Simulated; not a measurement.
## Run report: Al₄BN₄, geometry relaxation (part 1 of 3)

- system: Al₄BN₄ (defect cell, 9 atoms in the cell)
- method: DFT PBE, scalar-relativistic, plane waves, PAW, spin-polarised

The structure derives from a Materials Project entry. It belongs to a series of runs on one base structure; here: B interstitial, charge +0, atoms relaxed at the host's cell. Figures and captions count atoms from 1; the log counts them from 0 in places.

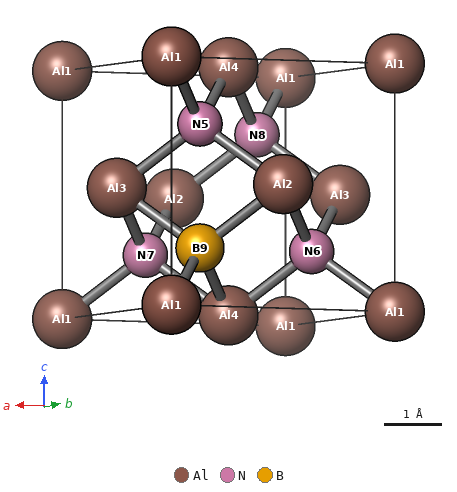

**Figure 1.** The structure as given in the input (ball-and-stick view of the cell of the calculation, seen at an oblique angle; atoms are numbered from 1 in the order of the input). An atom can appear more than once, as a periodic image. Near neighbours in the periodic cell (some may lie outside the picture): Al has 1 B at 1.91 Å and 4 N at 1.91 Å; N has 4 Al at 1.91 Å; B has 4 Al at 1.91 Å.

Results in brief

| quantity | value |
| --- | --- |
| outcome | converged |
| electrons treated | 35 |
| free energy | −3843.8349 eV |
| Fermi energy | 11.968 eV |
| gap on the k-point mesh | none (metallic) |
| net moment of the cell | 0.78 μB |
| integrated absolute moment | 0.78 μB |
| final volume | 85.37 Å³ |
| largest force (length of the vector) at the end | 0.005 eV/Å |
| hardware | 4 threads of Intel Xeon (Granite Rapids), 32 GiB of memory available, shared host |
| wall time | 3.9 s (CPU time 12 s) |
| peak memory | 0.4 GiB |

Input file
```yaml
crystal:
  lattice:
    - [0.0, -4.4031742003, 0.0]
    - [0.0, 0.0, -4.4031742003]
    - [4.4031742003, 0.0, 0.0]
  atoms:
    - { symbol: Al, position: [0.0, 0.0, 0.0], spin: 0.125 }
    - { symbol: Al, position: [0.5, 0.0, 0.5], spin: 0.125 }
    - { symbol: Al, position: [0.0, 0.5, 0.5], spin: 0.125 }
    - { symbol: Al, position: [0.5, 0.5, 0.0], spin: 0.125 }
    - { symbol: "N", position: [0.75, 0.75, 0.75], spin: 0.125 }
    - { symbol: "N", position: [0.25, 0.75, 0.25], spin: 0.125 }
    - { symbol: "N", position: [0.75, 0.25, 0.25], spin: 0.125 }
    - { symbol: "N", position: [0.25, 0.25, 0.75] }
    - { symbol: B, position: [0.75, 0.75, 0.25], spin: 0.125 }
  host:
    lattice:
      - [0.0, 2.2015871002, 2.2015871002]
      - [2.2015871002, 0.0, 2.2015871002]
      - [2.2015871002, 2.2015871002, 0.0]
    atoms:
      - { symbol: Al, position: [0.0, 0.0, 0.0] }
      - { symbol: "N", position: [0.75, 0.75, 0.75] }
basis:
  ecutwfc: 420
  xc_grid: 2
kpoints:
  mp_grid: { grid: [3, 3, 3], shift: [0.0, 0.0, 0.0] }
hamiltonian:
  xc: pbe
scf:
  occupations: { method: gaussian, width: 0.01 }
output:
  forces: true
  stress: false
  eigenvalues: true
  populations: true
  charged_corrections:
    defect_position: [0.75, 0.75, 0.25]
    epsilon: [[8.6591, 0.0, 0.0], [0.0, 8.6591, 0.0], [0.0, 0.0, 8.6591]]
  write_density: true
  write_potential: true
  elf: true
  volumetric_format: npy
magnetization:
  spin_polarized: true
relax:
  adjacent_minimum: "off"
  f_tol: 0.025
  max_steps: 45
```

Command:
```bash
dft run input.yaml --threads 4 --pin off --max-ram 10240MiB --backend cpu --events-out ev --progress --plain --runs-dir out
```

Output
```
Engine: dft, x86_64-unknown-linux-gnu
Pseudopotentials: kind: paw
Pseudopotential: Al, paw, valence charge 3, recommended cutoff 420 eV (normal), Al.paw
Pseudopotential: N, paw, valence charge 5, recommended cutoff 420 eV (normal), N.paw
Pseudopotential: B, paw, valence charge 3, recommended cutoff 420 eV (normal), B.paw
Functional definition: PBE
  parameter kappa = 0.804
  parameter beta = 0.06672455060314922
  exchange = pbe_x(kappa = kappa, mu = beta*pi^2/3)
  correlation = pbe_c(beta = beta)
Crystal: 9 atoms, lattice volume = 85.368 Å³
Basis set: ecut = 420 eV, 1743 PW (Γ), exchange–correlation on 60×60×60 points (8 copies of the dense FFT grid, shifted against one another)
Bands: 27, of which v1, the nominal top of the filled ones, is band 18 counted from 1 (17 counted from 0)
Symmetry: 24 space group operations
Space group: P-43m (ITA 215), of the structure as read, at distance tolerance 4.4e-5 Å
Magnetic group: BNS 215.70 (UNI 1572), of the structure as read, at distance tolerance 4.4e-5 Å
k-points: 4 of 27 (time reversal used)
Non-local potential: Al, projectors of the file, l = 0: 2, l = 1: 2, l = 2: 1
Non-local potential: N, projectors of the file, l = 0: 2, l = 1: 2, l = 2: 1
Non-local potential: B, projectors of the file, l = 0: 2, l = 1: 2, l = 2: 1
PAW form: soft (Blöchl's): semilocal exchange-correlation on the pseudo side does not see the compensation charge
PAW one-centre angular grid: Al, 110 points (default); XC on 64 Gauss nodes
PAW one-centre angular grid: N, 110 points (default); XC on 64 Gauss nodes
PAW one-centre angular grid: B, 110 points (default); XC on 64 Gauss nodes
Initial density: superposition of atomic densities (chi_scale 0.1, normalization cell, long waves kept (reshape's long-wave potential 0.01 eV rms))
Starting moments: Σ|m| = 1 μB on 8 of 9 sites
Initial wavefunctions: pseudopotential atomic-orbital guess
Functional: x = pbe(κ = 0.804, μ = 0.2195149727645171), c = pbe(β = 0.06672455060314922)
SCF iter   1: F=—  HF=-3848.410121 eV  |F-HF|=—  |Δ(HF+E_count)|=         —  Δρ=6.17e-2 (↑5.65e-2 ↓6.17e-2)  dr2=1.55e1  dr2_m=3.20e-2  M=0.185 μB ∫|m|=0.209 μB  β_m=0.30  ethr=3.10e-3  ⟨swp⟩=7.5  Hψ=1192  notcnv=0
preconditioner: auto → Resta (q_TF=auto, 2.352 Å⁻¹)  ε∞=4.2  [insulator: Δε(μ)=0.042 eV  Ē_g=13.221 eV  σ=0.010 eV  W_gap=0.69  n_scr=18 (ndim 8)  ℏωp=23.8 eV  f_vac=0.000  D(μ)=29.67/eV (n_scr^D=738)  ε∞_Penn≈4.2]
spin=Collinear: Resta preconditioning applied to the charge; magnetization (m = ρ↑ − ρ↓) channel mixes plain (no charge-response kernel on spin).
SCF iter   2: F=—  HF=-3845.068084 eV  |F-HF|=—  |Δ(HF+E_count)|=    3.34e0  Δρ=3.48e-2 (↑3.21e-2 ↓3.48e-2)  dr2=5.54e0  dr2_m=1.58e-2  M=0.185 μB ∫|m|=0.205 μB  β_m=0.30  ethr=3.10e-3  ⟨swp⟩=2.2  Hψ=466  notcnv=0  defer=26
SCF iter   3: F=—  HF=-3843.369117 eV  |F-HF|=—  |Δ(HF+E_count)|=    1.70e0  Δρ=1.54e-2 (↑1.54e-2 ↓1.42e-2)  dr2=4.87e-1  dr2_m=6.94e-3  M=0.333 μB ∫|m|=0.350 μB  β_m=0.30  ethr=3.10e-3  ⟨swp⟩=2.5  Hψ=386  notcnv=0  defer=26
SCF iter   4: F=—  HF=-3843.282982 eV  |F-HF|=—  |Δ(HF+E_count)|=   8.61e-2  Δρ=6.95e-3 (↑6.39e-3 ↓6.95e-3)  dr2=7.59e-2  dr2_m=5.46e-3  M=0.407 μB ∫|m|=0.421 μB  β_m=0.30  ethr=1.39e-3  ⟨swp⟩=2.0  Hψ=324  notcnv=0  defer=28
SCF iter   5: F=—  HF=-3843.286210 eV  |F-HF|=—  |Δ(HF+E_count)|=   3.23e-3  Δρ=3.19e-3 (↑1.94e-3 ↓3.19e-3)  dr2=1.10e-2  dr2_m=3.06e-3  M=0.407 μB ∫|m|=0.419 μB  β_m=0.30  ethr=2.17e-4  ⟨swp⟩=3.0  Hψ=364  notcnv=0  defer=28
SCF iter   6: F=—  HF=-3843.284749 eV  |F-HF|=—  |Δ(HF+E_count)|=   1.46e-3  Δρ=1.85e-3 (↑1.39e-3 ↓1.85e-3)  dr2=1.01e-3  dr2_m=1.77e-3  M=0.407 μB ∫|m|=0.417 μB  β_m=0.30  ethr=3.15e-5  ⟨swp⟩=2.4  Hψ=333  notcnv=0  defer=28
SCF iter   7: F=—  HF=-3843.285842 eV  |F-HF|=—  |Δ(HF+E_count)|=   1.09e-3  Δρ=1.26e-3 (↑1.26e-3 ↓1.09e-3)  dr2=1.92e-4  dr2_m=1.03e-3  M=0.407 μB ∫|m|=0.417 μB  β_m=0.30  ethr=2.88e-6  ⟨swp⟩=2.0  Hψ=350  notcnv=0  defer=28
SCF iter   8: F=—  HF=-3843.286610 eV  |F-HF|=—  |Δ(HF+E_count)|=   7.68e-4  Δρ=8.81e-4 (↑8.55e-4 ↓8.81e-4)  dr2=1.07e-5  dr2_m=5.88e-4  M=0.407 μB ∫|m|=0.416 μB  β_m=0.30  ethr=5.50e-7  ⟨swp⟩=2.0  Hψ=354  notcnv=0  defer=28
Mixer restart at iter 8: flushing history
spin-set hold released at iteration 8 (site moments contracting): the magnetisation degrees of freedom join the quasi-Newton model from the next iteration; the mixer history was flushed
SCF iter   9: F=—  HF=-3843.286988 eV  |F-HF|=—  |Δ(HF+E_count)|=   3.78e-4  Δρ=7.08e-4 (↑6.88e-4 ↓7.08e-4)  dr2=5.73e-6  dr2_m=3.81e-4  M=0.412 μB ∫|m|=0.420 μB  β_m=0.54  ethr=3.07e-8  ⟨swp⟩=16.2  Hψ=1840  notcnv=0
SCF iter  10: F=—  HF=-3843.290472 eV  |F-HF|=—  |Δ(HF+E_count)|=   3.48e-3  Δρ=5.04e-3 (↑5.04e-3 ↓4.94e-3)  dr2=1.55e-4  dr2_m=1.94e-2  M=0.774 μB ∫|m|=0.774 μB  β_m=0.35  ethr=1.64e-8  ⟨swp⟩=13.5  Hψ=2081  notcnv=0  recentre
SCF iter  11: F=—  HF=-3843.289871 eV  |F-HF|=—  |Δ(HF+E_count)|=   6.01e-4  Δρ=4.98e-3 (↑4.98e-3 ↓4.87e-3)  dr2=1.49e-4  dr2_m=1.90e-2  M=0.763 μB ∫|m|=0.763 μB  β_m=0.08  ethr=1.64e-8  ⟨swp⟩=1.9  Hψ=271  notcnv=0
SCF iter  12: F=-3843.310852 eV  HF=-3843.294973 eV  |F-HF|=1.59e-2  |Δ(HF+E_count)|=   5.10e-3  Δρ=4.45e-3 (↑4.45e-3 ↓4.42e-3)  dr2=1.08e-4  dr2_m=1.53e-2  M=0.778 μB ∫|m|=0.779 μB  β_m=0.27  ethr=1.64e-8  ⟨swp⟩=2.5  Hψ=379  notcnv=0
SCF iter  13: F=-3843.312223 eV  HF=-3843.305274 eV  |F-HF|=6.95e-3  |Δ(HF+E_count)|=   1.03e-2  Δρ=2.91e-3 (↑2.91e-3 ↓2.89e-3)  dr2=3.36e-5  dr2_m=6.57e-3  M=0.778 μB ∫|m|=0.779 μB  β_m=0.50  ethr=1.64e-8  ⟨swp⟩=3.1  Hψ=490  notcnv=0
SCF iter  14: F=-3843.313404 eV  HF=-3843.313319 eV  |F-HF|=8.55e-5  |Δ(HF+E_count)|=   8.04e-3  Δρ=4.44e-4 (↑3.60e-4 ↓4.44e-4)  dr2=2.27e-5  dr2_m=1.23e-4  M=0.778 μB ∫|m|=0.784 μB  β_m=0.51  ethr=1.64e-8  ⟨swp⟩=15.8  Hψ=2290  notcnv=0
SCF iter  15: F=-3843.295569 eV  HF=-3843.285092 eV  |F-HF|=1.05e-2  |Δ(HF+E_count)|=   2.82e-2  Δρ=5.76e-3 (↑4.20e-3 ↓5.76e-3)  dr2=1.16e-2  dr2_m=1.90e-2  M=0.852 μB ∫|m|=0.871 μB  β_m=0.59  ethr=1.64e-8  ⟨swp⟩=18.0  Hψ=2603  notcnv=0  recentre
SCF iter  16: F=-3843.313414 eV  HF=-3843.313407 eV  |F-HF|=7.72e-6  |Δ(HF+E_count)|=   2.83e-2  Δρ=1.93e-4 (↑1.70e-4 ↓1.93e-4)  dr2=1.62e-5  dr2_m=2.40e-5  M=0.778 μB ∫|m|=0.783 μB  β_m=0.80  ethr=1.64e-8  ⟨swp⟩=4.6  Hψ=738  notcnv=0  defer=28
SCF iter  17: F=-3843.313415 eV  HF=-3843.313435 eV  |F-HF|=2.01e-5  |Δ(HF+E_count)|=   2.82e-5  Δρ=8.41e-5 (↑8.41e-5 ↓7.58e-5)  dr2=2.54e-5  dr2_m=1.88e-6  M=0.778 μB ∫|m|=0.783 μB  β_m=0.66  ethr=1.64e-8  ⟨swp⟩=13.5  Hψ=1635  notcnv=0
SCF iter  18: F=-3843.313418 eV  HF=-3843.313433 eV  |F-HF|=1.42e-5  |Δ(HF+E_count)|=   1.99e-6  Δρ=8.02e-5 (↑8.02e-5 ↓2.87e-5)  dr2=1.82e-5  dr2_m=1.39e-6  M=0.778 μB ∫|m|=0.783 μB  β_m=0.83  ethr=1.64e-8  ⟨swp⟩=2.0  Hψ=308  notcnv=0
SCF iter  19: F=-3843.313419 eV  HF=-3843.313432 eV  |F-HF|=1.35e-5  |Δ(HF+E_count)|=   2.54e-7  Δρ=7.67e-5 (↑7.67e-5 ↓2.87e-5)  dr2=1.73e-5  dr2_m=1.26e-6  M=0.778 μB ∫|m|=0.783 μB  β_m=0.91  ethr=1.64e-8  ⟨swp⟩=8.4  Hψ=1149  notcnv=0
SCF iter  20: F=-3843.313420 eV  HF=-3843.313432 eV  |F-HF|=1.26e-5  |Δ(HF+E_count)|=   3.02e-7  Δρ=7.43e-5 (↑7.43e-5 ↓2.61e-5)  dr2=1.62e-5  dr2_m=1.17e-6  M=0.778 μB ∫|m|=0.783 μB  β_m=0.96  ethr=1.64e-8  ⟨swp⟩=1.0  Hψ=188  notcnv=0
SCF iter  21: F=-3843.313420 eV  HF=-3843.313432 eV  |F-HF|=1.19e-5  |Δ(HF+E_count)|=   2.93e-7  Δρ=7.15e-5 (↑7.15e-5 ↓2.58e-5)  dr2=1.52e-5  dr2_m=1.07e-6  M=0.778 μB ∫|m|=0.783 μB  β_m=0.82  ethr=1.64e-8  ⟨swp⟩=6.4  Hψ=959  notcnv=0
SCF iter  22: F=-3843.313423 eV  HF=-3843.313430 eV  |F-HF|=6.71e-6  |Δ(HF+E_count)|=   1.91e-6  Δρ=5.35e-5 (↑5.35e-5 ↓1.79e-5)  dr2=8.67e-6  dr2_m=5.75e-7  M=0.778 μB ∫|m|=0.783 μB  β_m=0.91  ethr=1.64e-8  ⟨swp⟩=8.8  Hψ=1309  notcnv=0
SCF iter  23: F=-3843.313427 eV  HF=-3843.313427 eV  |F-HF|=3.30e-9  |Δ(HF+E_count)|=   2.56e-6  Δρ=4.34e-6 (↑3.43e-6 ↓4.34e-6)  dr2=9.32e-9  dr2_m=9.88e-9  M=0.778 μB ∫|m|=0.783 μB  ethr=1.64e-8  ⟨swp⟩=10.5  Hψ=1513  notcnv=0
at 4 of the mixer's solves, the last at iteration 21, it left a direction of its history that read negative out of its fit and stepped the other way along it
SCF 1 converged in 23 iterations: F = -3843.313427 eV  dr2 = 9.32e-9
  greatest PAW one-centre occupation: 0.816 electrons in one spin orbital (limit 2), on the N atom at site 5 (counted from 0), in its partial waves of l = 0
relax step   1: F+E_penalty+E_count = -3843.31342737 eV  Δ(F+E_penalty+E_count) = +0.000e0 eV  max|allowed force component| = 1.936e0 eV/Å  Δτ_max = 0.0000 Å  (23 SCF iters, dr2 threshold 1.56e-5 eV, accepted)
Initial density: handed on by an earlier stage of this run
Starting moments: Σ|m| = 1 μB on 8 of 9 sites; this step starts from the density that it was given
Initial wavefunctions: those handed on with the density
iter 1 solved again at ethr=1.23e-4 eV; its pass at ethr=3.10e-3 eV (dr2=4.29e-2 eV) is discarded
```
